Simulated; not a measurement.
A series of calculations on Hf₁₇O₃₂

Part 1: Relaxation

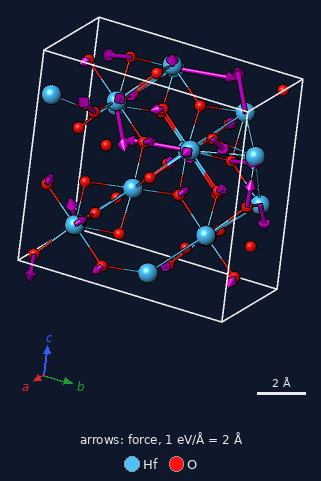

Starting geometry of a defect cell of composition Hf17O32 (cell charge +2) with the computed forces as purple arrows. A ball-and-stick model of the cell of the calculation, seen slightly off an axis.

Case: Hf interstitial, charge +2, atoms relaxed at the host's cell.

Method: DFT PBEsol, scalar-relativistic, plane waves, PAW. Settings: plane-wave cutoff 420 eV; k-point mesh 2 × 2 × 2; occupations gaussian; smearing width 0.01 eV; mesh shifted by (0.5, 0.5, 0.5); no spin polarisation; atoms relaxed in a fixed cell; force threshold 0.025 eV/Å; at most 45 steps.

### Is this structure relaxed? If not, where do the atoms go?

It isn't relaxed: the largest force vector, on Hf atoms, is 1.38 eV/Å. The final displacements follow the starting forces only in part (cosine between the two patterns 0.49). The energy falls by 0.397 eV per cell of the calculation in 5 geometry steps. Largest force component: 1.1 eV/Å at the start, 0.012 eV/Å at the end. The largest moves, 0.11 Å, are those of Hf atoms. By element the largest moves are Hf 0.11 Å, O 0.10 Å. The cell stays as it was. Near-neighbour distances that change, for instance: Hf–Hf 3.018 → 3.120 Å, Hf–O 2.156 → 2.082 Å, Hf–Hf 3.266 → 3.315 Å, Hf–O 2.068 → 2.031 Å. Among the angles between lasting bonds that change: Hf–O–Hf 88.3° → 93.2°, Hf–O–Hf 87.2° → 91.2°, Hf–O–Hf 104.7° → 107.7°. The run took 4 min on 4 threads of AMD EPYC 9B14 (Zen 4) (shared host), peak memory 4.3 GiB.

Limits of the set-up: the cell is charged, on a uniform background, and energies carry no finite-size correction.

Part 2: Relaxation

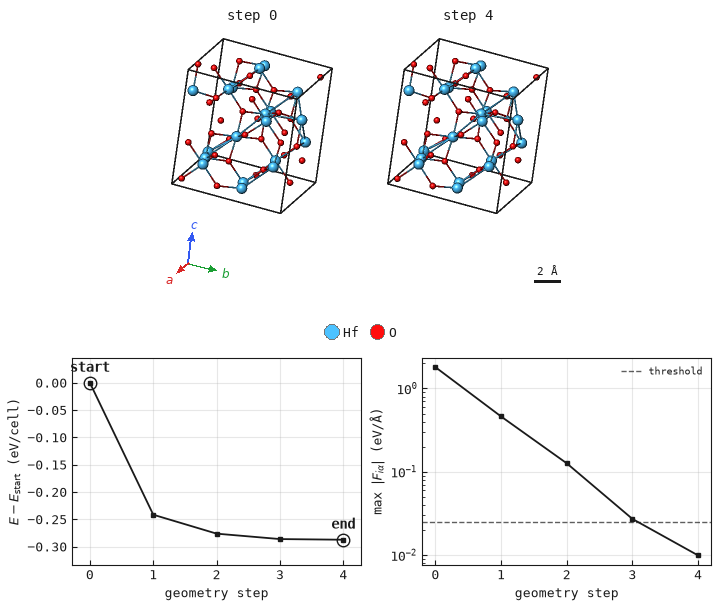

First and last geometry of a relaxation of a defect cell of composition Hf₁₇O₃₂ (cell charge +3), with the history of the run. A ball-and-stick model of the cell of the calculation, seen slightly off an axis.

Case: Hf interstitial, charge +3, atoms relaxed at the host's cell.

These are results of DFT PBEsol, scalar-relativistic, plane waves, PAW, not measurements. Settings: plane-wave cutoff 420 eV; k-point mesh 2 × 2 × 2; occupations gaussian; smearing width 0.01 eV; mesh shifted by (0.5, 0.5, 0.5); collinear spin; atoms relaxed in a fixed cell; force threshold 0.025 eV/Å; at most 45 steps.

What do the curves and the structures tell?

Answer. It converged. Over 4 geometry steps the energy falls by 0.287 eV per cell of the calculation. Largest force component: 1.8 eV/Å at the start, 0.0099 eV/Å at the end. The largest moves, 0.092 Å, are those of Hf atoms. By element the largest moves are Hf 0.092 Å, O 0.061 Å. The lattice vectors keep their values. Some distances before and after: Hf–Hf 2.724 → 2.813 Å, Hf–O 2.223 → 2.299 Å, Hf–O 2.047 → 2.003 Å, Hf–O 2.221 → 2.263 Å. Among the angles between lasting bonds that change: Hf–O–Hf 76.3° → 79.6°, Hf–O–Hf 119.0° → 116.9°, Hf–O–Hf 78.4° → 80.5°. The run took 7.6 min on 4 threads of AMD EPYC 9B14 (Zen 4), on a shared host, peak memory 4.8 GiB.

Limits of the set-up: the cell is charged, on a uniform background, and energies carry no finite-size correction.

Part 3: Defect

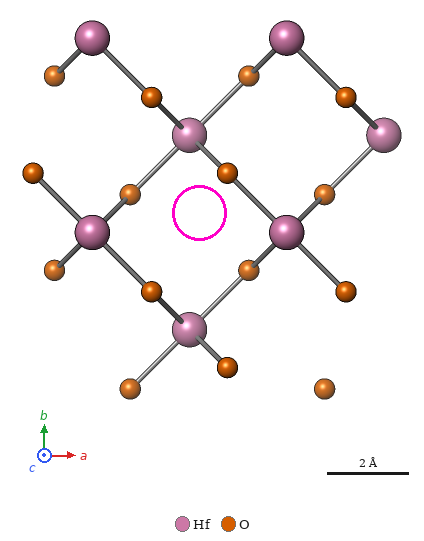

Perfect HfO$_{2}$. The picture is a ball-and-stick view of the atoms within 5.4 Å of one point, in a slice 3.4 Å thick across the line of sight, seen along the c axis.

These are results of DFT PBEsol, scalar-relativistic, plane waves, PAW, not measurements. Settings: plane-wave cutoff 420 eV; k-point mesh 2 × 2 × 2; occupations gaussian; smearing width 0.01 eV; mesh shifted by (0.5, 0.5, 0.5); no spin polarisation. The cell is small and the k-mesh coarse, so the numbers are rough. A uniform background neutralises the charged cell. The axes drawn are those of the host's conventional cell.

An extra hafnium atom is put between the host's atoms (an interstitial) at the ringed place, in charge state +2. The supercell has 48 sites, and the atoms are relaxed at the host's cell.

Q: How do the neighbours respond?

A: The Hf atom starts with 3 O at 1.79 to 1.89 Å, 1 Hf at 1.96 Å around its place and ends with 6 O at 2.08 to 2.15 Å. Of the host's atoms, a hafnium atom moves furthest from its site, by 0.38 Å.

The relaxed defect, seen from the same direction:

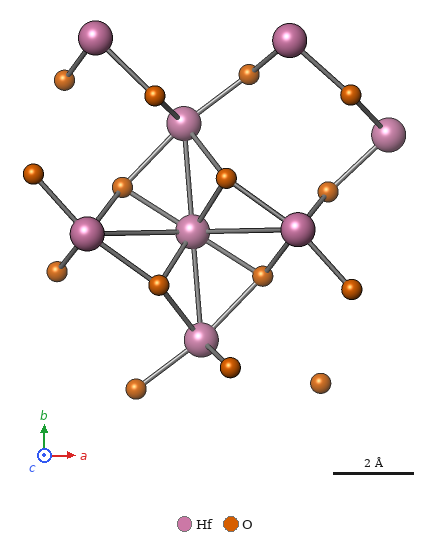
